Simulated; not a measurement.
System: AlCu$_{3}$.

Input

```
crystal:
  lattice:
    - [3.63737667, 0.0, 0.0]
    - [0.0, 3.63737667, 0.0]
    - [0.0, 0.0, 3.6010029033]
  atoms:
    - { symbol: Cu, position: [0.0, 0.5, 0.5] }
    - { symbol: Cu, position: [0.5, 0.0, 0.5] }
    - { symbol: Cu, position: [0.5, 0.5, 0.0] }
    - { symbol: Al, position: [0.0, 0.0, 0.0] }
hamiltonian:
  xc: pbesol
  pseudopotentials: { kind: paw }
kpoints:
  mp_grid: { grid: [6, 6, 6] }
scf:
  occupations: { method: fermi_dirac, width: 0.05 }
output:
  forces: true
  stress: true
  eigenvalues: true
  write_density: true
  write_potential: true
  elf: true
  volumetric_format: npy
```

Command:

```sh
dft run input.yaml --threads 2 --pin off --max-ram 5632MiB --backend cpu --events-out ev --progress --plain --runs-dir out
```

Below, planes, directions and counts refer to the conventional cell (a = 3.64 Å, b = 3.64 Å, c = 3.60 Å, α = 90.00°, β = 90.00°, γ = 90.00°).

Space group P4/mmm; a cell that goes back to a database of computed crystals (as listed there, or changed since), not necessarily the ambient phase.

Level of theory: Kohn-Sham DFT of a periodic cell, PBEsol, built-in PAW.

What will maps of the valence pseudo-density and electron localisation function show?

Answer. Al–Cu (2.56 Å): the density is about 0.27 e/Å³ at the midpoint; the ELF is about 0.40 at the midpoint.

Does the calculation make it a metal, or give it a gap?

Answer. It is metallic or semimetallic at this level of theory: no gap opens.

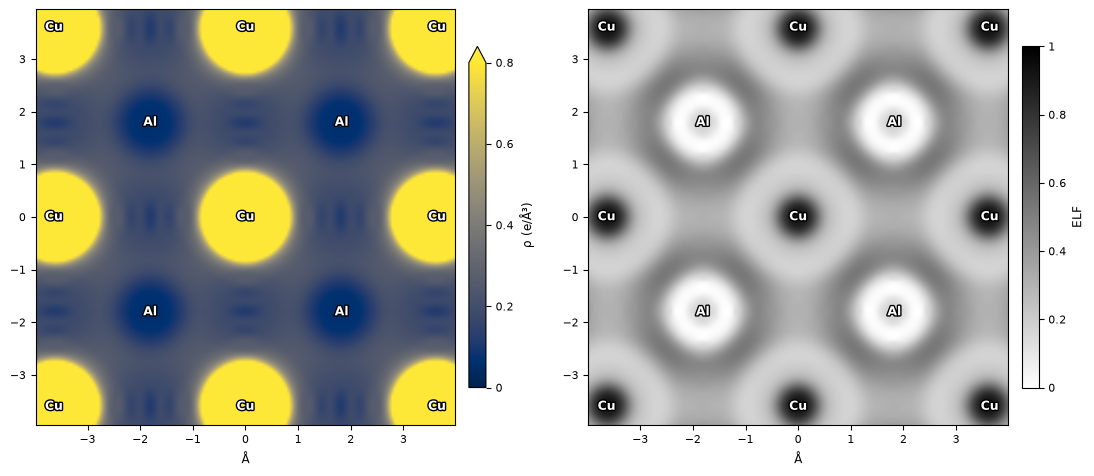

Computed valence pseudo-density and electron localisation function on the (100) plane of the conventional cell, in this order. 

Core electrons are frozen (PAW), and the valence fields are smoothed inside the atomic spheres.

Time and hardware: the PBEsol single point behind this (4 atoms in its input) took 3.1 s on 2 threads of Arm Neoverse V1, with a peak memory of 0.35 GiB. The host was shared, so the time is rough. The program was a development build.
